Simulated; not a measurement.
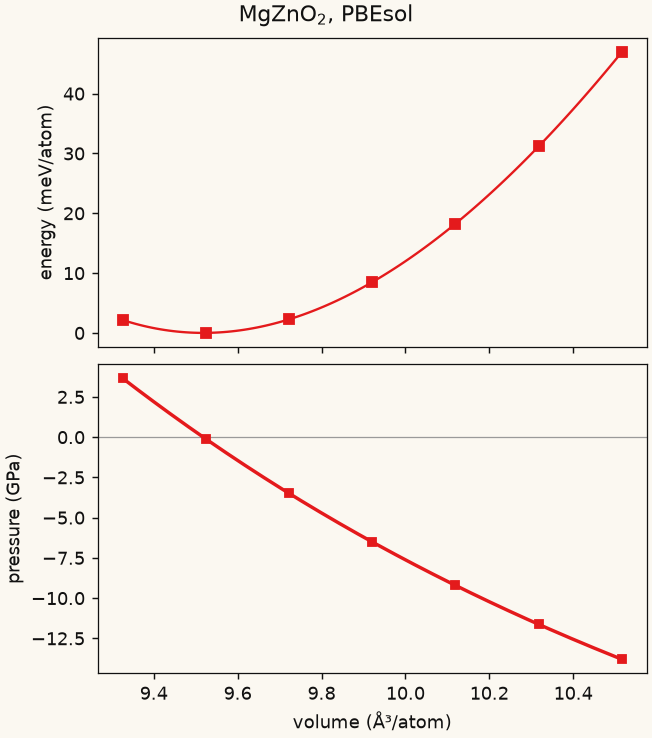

The plot gives the computed energy and pressure against volume for MgZnO₂, space group R-3m (No. 166).

Structure:
```xyz
4
Lattice="1.5218 0.8786 4.9465 -1.5218 0.8786 4.9465 0.0000 -1.7572 4.9465" Properties=species:S:1:pos:R:3 pbc="T T T"
Zn    0.0000    0.0000    7.4197
Mg    0.0000    0.0000    0.0000
O     0.0000    0.0000   11.0863
O     0.0000    0.0000    3.7531
```

Method: all-electron LAPW DFT, no spin polarisation; energies at scaled volumes of the given cell, shape and fractions fixed, counted from the fit's minimum, third-order Birch-Murnaghan fit. Level: PBEsol.

```csv
setting,value
k mesh,10×10×10
occupations,Fermi–Dirac
smearing width,0.05 eV
potentials,"all electron LAPW, scalar relativistic"
program settings,basis error eV/atom 0.002
```

What equilibrium volume and bulk modulus follow from the curve?

Answer. A third-order Birch–Murnaghan fit gives V0 = 9.52 Å³/atom, B0 = 172 GPa and B′ = 4.3.

What does the pressure do across the range?

Answer. It falls from 3.66 GPa at volume 9.33 Å³/atom to −13.80 GPa at 10.52 Å³/atom, and changes sign near 9.52 Å³/atom.

Note: shape and atomic fractions are frozen while scaling, which makes layered, chain and framework solids too stiff.

The computed values:

```
volume (Å³/atom)  energy (meV/atom)  pressure (GPa)
            9.33               2.16            3.66
            9.52               0.00           -0.11
            9.72               2.27           -3.49
            9.92               8.50           -6.51
           10.12              18.26           -9.21
           10.32              31.20          -11.63
           10.52              46.97          -13.80
```

Cost: the PBEsol equation of state behind this (4 atoms in its input) took 3.5 min of wall time on 2 threads of Arm Neoverse V1. The host was shared with other jobs. The program was a development build.
